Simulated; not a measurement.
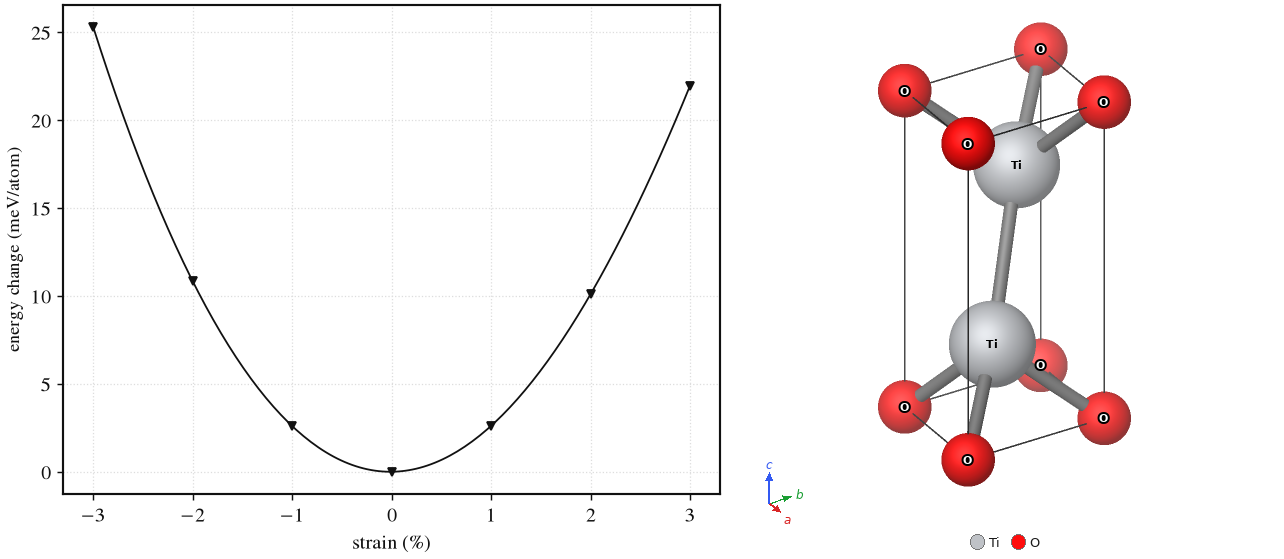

Plotted: energy change against strain for Ti₂O, space group P-3m1 (No. 164). The cell is drawn beside the plot.

Cell as given: a = 2.979 Å, b = 2.979 Å, c = 4.805 Å, α = 90.00°, β = 90.00°, γ = 120.00°; 3 atoms.

Calculation: energy, stress and cell of a relaxed crystal along a series of strains, atoms and what the cell freedom names relaxed within the symmetry; plane waves with PAW datasets, Γ-centred k mesh; energies extrapolated to zero smearing. Level: PBE, no spin polarisation.

| setting | value |
| --- | --- |
| wave cutoff | 420 eV |
| k mesh | 18×18×10 |
| occupations | Gaussian |
| smearing width | 0.1 eV |
| strain kind | biaxial in the ab plane |
| cell freedom | length and tilt of c free |

Q: Does the undistorted structure sit at the bottom of the curve?

A: Yes: the energy rises on both sides of the starting structure, which is therefore a minimum along this path.

Q: Is there a gap?

A: No, the levels on the k mesh show a metal at every point.

Keep in mind: no spin polarisation, a magnetic state may lie lower.

Wall times with 3 atoms in the input: PBE single point, 11 s; PBE cell relaxation (6 runs), 33 to 45 s each. They ran on one thread (processor not recorded). The times give a sense of scale, and aren't a controlled comparison. The program was a development build.
